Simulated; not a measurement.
Consider this structure.

```
CELL_PARAMETERS angstrom
4.13480 0.00000 0.00000
-2.06740 3.58084 0.00000
0.00000 0.00000 6.68151
ATOMIC_POSITIONS crystal
Cd 0.33333 0.66667 0.00000
Cd 0.66667 0.33333 0.50000
S 0.33333 0.66667 0.38500
S 0.66667 0.33333 0.88500
```

> Describe what this structure looks like.

Formula: CdS. Space group P6_3mc (No. 186), lattice primitive hexagonal. Its structure type: wurtzite. Content of the cell: 2 Cd, 2 S (Z = 2). The neighbours of Cd are four S in a tetrahedral arrangement at 2.51 to 2.57 Å. S is coordinated by four Cd in a tetrahedral arrangement at 2.51 to 2.57 Å. The bonds build a three-dimensional framework.

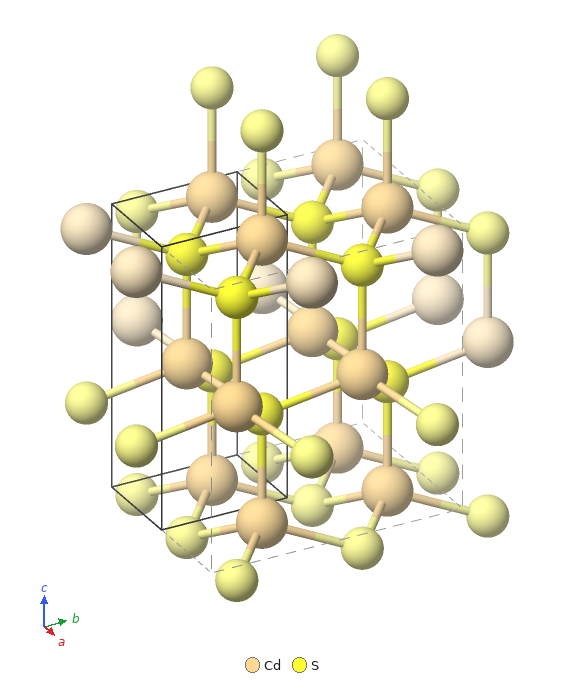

Figure: ball-and-stick view slightly off an axis. The solid frame is a single conventional unit cell within a 2×2×1 block. Every bond is drawn to its end, so some atoms lie outside the box, in fainter colours. Colours: cadmium orange, sulfur yellow.

Its origin is a structure as deposited in the Crystallography Open Database. The cell was then strained or its atoms displaced on purpose. An electronic-structure calculation with the program was run on it.

The run behind this (4 atoms in its input) took 28 s of wall time on one thread of Intel Xeon 6975P-C (Granite Rapids), with a peak memory of 0.46 GiB. Launch command: `dft run input.yaml --threads 1 --pin off --max-ram 4096MiB --backend cpu --events-out ev --progress --plain --runs-dir out`. The host was shared, so the time is rough. The program was a development build.
